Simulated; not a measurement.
**GeSb4Te7: density, localisation and related maps**

```xyz
12
Lattice="4.2425 0.0000 0.0000 -2.1212 3.6741 0.0000 0.0000 0.0000 23.8793" Properties=species:S:1:pos:R:3 pbc="T T T"
Ge    0.0000    0.0000   11.9397
Sb    2.1213    1.2247   21.9066
Sb    0.0000    2.4494    8.2770
Sb    0.0000    2.4494    1.9727
Sb    2.1213    1.2247   15.6023
Te    0.0000    2.4494   20.2019
Te    2.1213    1.2247    3.6774
Te    0.0000    0.0000   17.2972
Te    2.1213    1.2247   10.2746
Te    0.0000    2.4494   13.6048
Te    0.0000    0.0000    0.0000
Te    0.0000    0.0000    6.5821
```

Space group P-3m1; a structure from a database of computed crystals, not necessarily the ambient phase; changed on purpose from its base cell (volume × 0.94, shape and atoms relaxed).

Computed with DFT r2SCAN, scalar-relativistic, plane waves, PAW.

The density is the valence pseudo-density of a PAW calculation; it isn't the true density close to the nuclei.

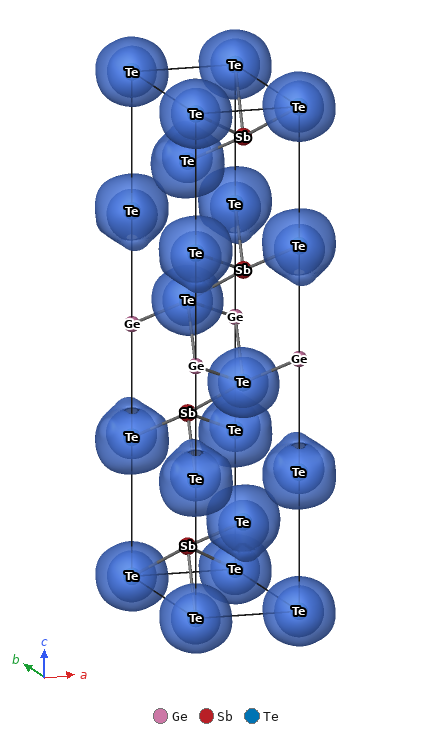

Figure 1. Isosurface of the ELF at 0.55 (blue), seen at an oblique angle. Only the valence region is drawn (cores and ρ < 0.01 e/Å³ removed). Sticks mark near contacts.

**Identify the bonds, lone pairs and shells in this picture.**

At this value the surface marks out six regions on Te in which the atom's valence shell and bonds are merged and one region wrapped around Te (its valence shell), counted in one cell of 12 atoms. Regions shared between cells count once. Profiles from the grid: Ge–Te (2.96 Å): the ELF peaks at about 0.65 in the valence shell of Te, 1.3 Å from its nucleus, and is about 0.55 at the midpoint. Sb–Te (2.98 Å): the ELF peaks at about 0.70 in the valence shell of Te, 1.3 Å from its nucleus, and is about 0.65 at the midpoint.

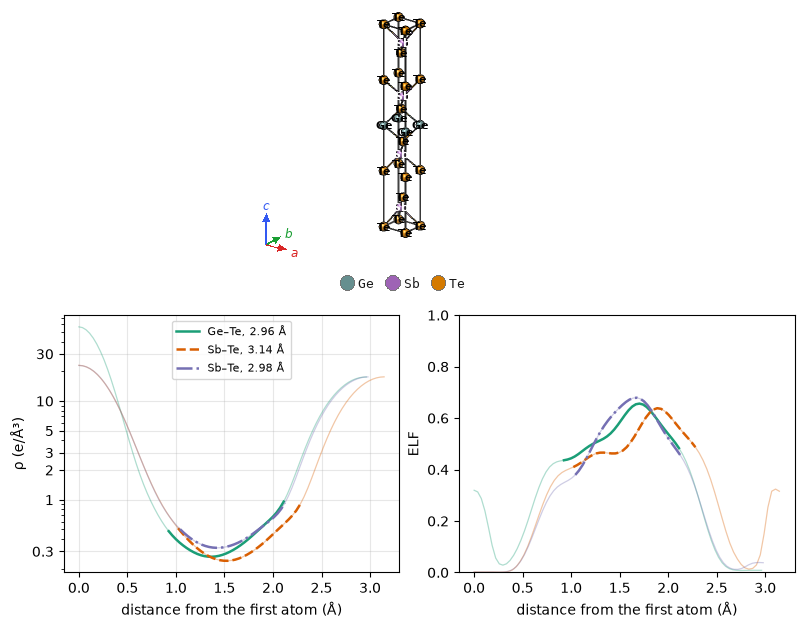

Figure 2. Valence electron density and electron localisation function along straight lines between neighbouring atoms. Thin, pale parts lie inside the atomic spheres. The structure is drawn too.

**Compare the contacts.**

Ge–Te (2.96 Å): the density is about 0.28 e/Å³ at the midpoint; the ELF peaks at about 0.65 in the valence shell of Te, 1.3 Å from its nucleus, and is about 0.55 at the midpoint.
Sb–Te (3.14 Å): ρ is about 0.24 e/Å³ halfway; the ELF peaks at about 0.65 in the valence shell of Te, 1.3 Å from its nucleus, and is about 0.50 at the midpoint.
Sb–Te (2.98 Å): the density is about 0.33 e/Å³ at the midpoint; the ELF peaks at about 0.70 in the valence shell of Te, 1.3 Å from its nucleus, and is about 0.65 at the midpoint.

**Does the calculation give a band gap?**

It is gapped, with a Kohn–Sham gap of 0.25 eV at the computed k-points (the band edges may lie off the mesh, which would make the gap smaller).

Time and hardware: the r2SCAN fixed-volume relaxation behind this (12 atoms in its input) took 4.2 min on 4 threads of AMD EPYC (Zen 3), with a peak memory of 2.4 GiB. Command: `dft run input.yaml --threads 4 --pin off --max-ram 10240MiB --backend cpu --events-out ev --progress --plain --runs-dir out`. The host was shared with other jobs. The program was a development build.
